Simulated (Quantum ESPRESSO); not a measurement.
# Energy of SnO₂ along an even scaling of the cell

System: SnO₂ (R-3m, 3 atoms in the cell).
Method: Kohn-Sham DFT of a periodic cell, r2SCAN, SG15 PBE 1.2, no spin polarisation (Quantum ESPRESSO 7.5).

The 7 runs differ only in the geometry, by an even scaling of the cell at fixed fractional positions. The structure derives from a Materials Project entry.

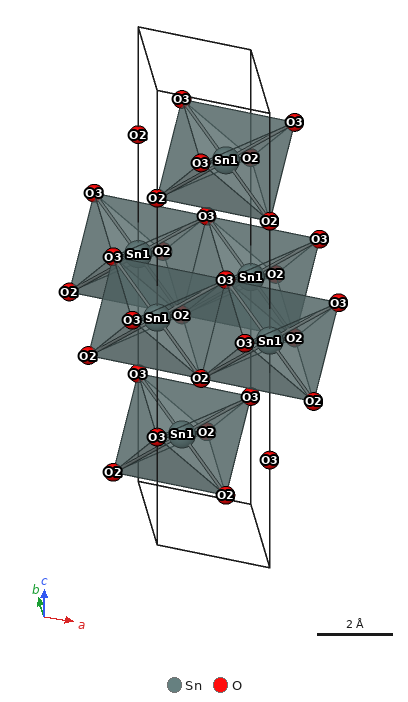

Figure 1. The structure of run 4 (polyhedral view of the cell 3 times as large as that of the calculation, set on its symmetry axes, seen at an oblique angle; polyhedra are completed across the faces of the cell; atoms are numbered from 1 in the order of the input). An atom can appear more than once, as a periodic image.

### Input of run 4
```
&CONTROL
  calculation = 'scf'
  prefix = 'pwscf'
  outdir = './tmp'
  pseudo_dir = './pseudo'
  tstress = .true.
  disk_io = 'nowf'
/
&SYSTEM
  ibrav = 0
  nat = 3
  ntyp = 2
  ecutwfc = 88
  nbnd = 20
  input_dft = 'r2scan'
  occupations = 'smearing'
  smearing = 'fd'
  degauss = 0.00367493
  nosym = .true.
  nr1 = 60
  nr2 = 60
  nr3 = 60
/
&ELECTRONS
  conv_thr = 1d-08
  electron_maxstep = 120
  mixing_beta = 0.5
/
ATOMIC_SPECIES
Sn   118.7100 Sn_ONCV_PBE-1.2.upf
O     15.9990 O_ONCV_PBE-1.2.upf
CELL_PARAMETERS angstrom
   1.6170930752    0.9336291223    4.8005925840
  -1.6170930752    0.9336291223    4.8005925840
   0.0000000000   -1.8672582446    4.8005925840
ATOMIC_POSITIONS crystal
Sn     0.5000000000    0.5000000000    0.5000000000
O      0.7628300000    0.7628300000    0.7628300000
O      0.2371700000    0.2371700000    0.2371700000
K_POINTS automatic
4 4 4 0 0 0
```

Command:
```bash
OMP_NUM_THREADS=1 mpirun -n 2 pw.x -nk 2 -in pw.in > pw.out
```

Lattice vectors (Å) and fractional positions of run 4:
```
   1.617093    0.933629    4.800593
  -1.617093    0.933629    4.800593
   0.000000   -1.867258    4.800593
Sn  0.500000  0.500000  0.500000
O   0.762830  0.762830  0.762830
O   0.237170  0.237170  0.237170
```

Run 5 differs from it as follows:
```diff
-   1.6170930752    0.9336291223    4.8005925840
-  -1.6170930752    0.9336291223    4.8005925840
-   0.0000000000   -1.8672582446    4.8005925840
+   1.6278026130    0.9398122768    4.8323855144
+  -1.6278026130    0.9398122768    4.8323855144
+   0.0000000000   -1.8796245536    4.8323855144
```

### Results, with one run withheld

```csv
run,volume per atom (Å³),"free energy per atom, from the lowest run given (meV)",pressure (GPa),gap on the mesh (eV)
1,13.626,2.04,2.94,2.45
2,13.916,0.00,−0.69,2.30
3,14.206,4.15,−3.90,2.17
4,14.496,13.77,−6.75,2.04
5,14.785,?,?,?
6,15.075,47.03,−11.50,1.81
7,15.365,69.59,−13.47,1.71
```

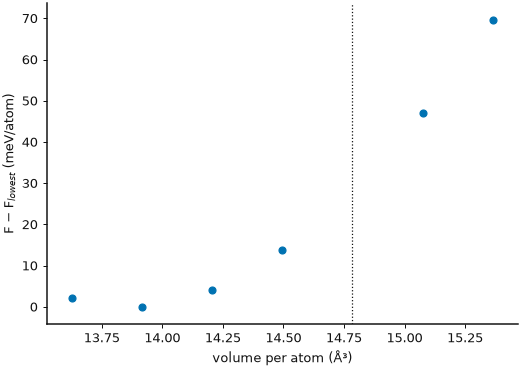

Figure 2. Free energy per atom of the runs given; the dotted line marks run 5.

Fit the runs given and predict run 5.

A cubic polynomial in V^(−2/3) (the Birch–Murnaghan form), fitted to the 6 runs given, misses them by at most 0.02 meV per atom. With x = V^(−2/3) − 0.16875 Å⁻², it reads F = 10.978 − 4853.3 x + 5.2453e+05 x² + 1.3374e+06 x³ (meV per atom). At run 5 it gives 28.23 meV per atom, and the run itself gives 28.25. The slope of the fit gives a pressure −dF/dV of −9.24 GPa there, and the run prints −9.27 GPa. The fit has its minimum at 13.862 Å³ per atom, where V d²F/dV² gives 167 GPa. Cell shape and fractional positions are held, so this is the stiffness under even scaling; the relaxed bulk modulus wasn't computed and can be far lower in a crystal of layers, chains or molecules like this one. The gap on the mesh goes, without turning, from 2.45 eV in run 1 to 1.71 eV in run 7; run 5 has 1.92 eV. These are gaps of this functional on this mesh, which can miss the band edges; they aren't the measured gap.

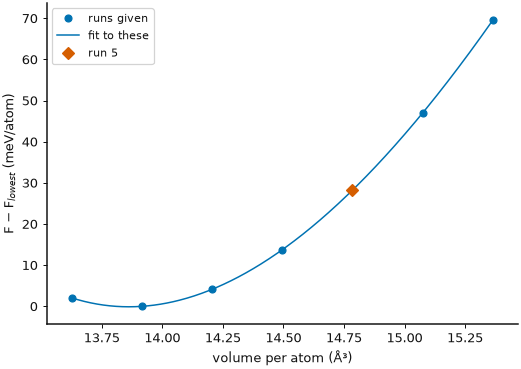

Figure 3. The fit and the withheld run.

### Some lines of the output (run 5)
```
[...]
     total energy              =    -183.78952487 Ry
     total energy              =    -183.82498083 Ry
     total energy              =    -183.84175023 Ry
     total energy              =    -183.84208645 Ry
     total energy              =    -183.84210100 Ry
     total energy              =    -183.84210309 Ry
     total energy              =    -183.84210537 Ry
     total energy              =    -183.84210543 Ry
     total energy              =    -183.84210544 Ry
     the Fermi energy is     7.6047 ev
!    total energy              =    -183.84210544 Ry
     The total energy is F=E-TS. E is the sum of the following terms:
     Computing stress (Cartesian axis) and pressure
          total   stress  (Ry/bohr**3)                   (kbar)     P=      -92.73
```

Notes: Further notes kept with the run: potentials made for another functional. Points of doubt noted for this run: coarse mesh; potentials made for another functional.

Time and hardware: 7 timed runs behind this (r2SCAN single point; inputs of 3 atoms) took 92 s to 1.7 min of wall time each (median 1.7 min), on 2 MPI ranks of Intel Xeon 6975P-C (Granite Rapids). The hosts were shared, so the times are rough.
